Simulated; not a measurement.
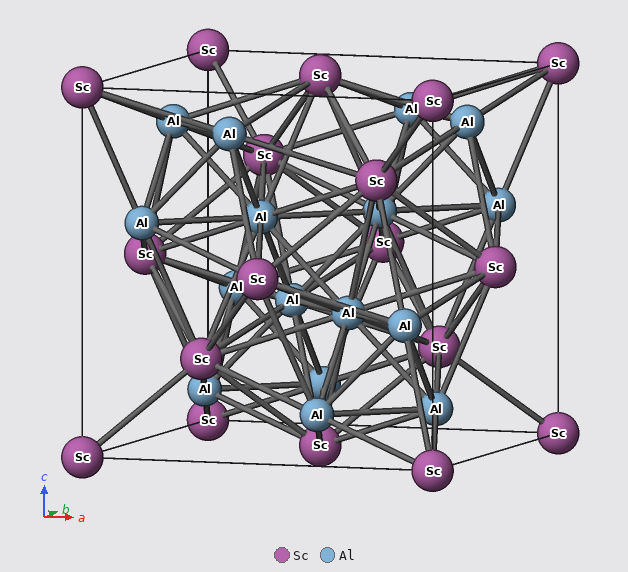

A ball-and-stick rendering, viewed slightly off an axis. The frame is the conventional unit cell; atoms at its boundary are shown with their periodic copies.

Lattice parameters: a = 7.555 Å, b = 7.555 Å, c = 7.555 Å, α = 90.00°, β = 90.00°, γ = 90.00°.

Treated as bonds: Al–Al up to 2.95 Å, Al–Sc up to 3.51 Å, Sc–Sc up to 3.59 Å (cut-off distances).

The composition is ScAl$_{2}$.

Lattice type?

Answer. Face-centred cubic.

What structure family is shown?

Answer. Cubic Laves phase (C15, MgCu₂ type).

What is the topology of the bonding, in broad terms?

Answer. The bonds build a three-dimensional framework.

It derives from a structure listed in the Materials Project. Earlier steps of the study, as a rule a relaxation of our own, may have changed the cell and positions, so they can lie some per cent off the listed ones. The program was used for an electronic-structure calculation on it.

The PBEsol single point behind this (6 atoms in its input) took 3.5 s of wall time on one thread of Intel Xeon at 2.5 GHz (Skylake/Cascade Lake), with a peak memory of 0.32 GiB. The host was shared, and the program was a development build.
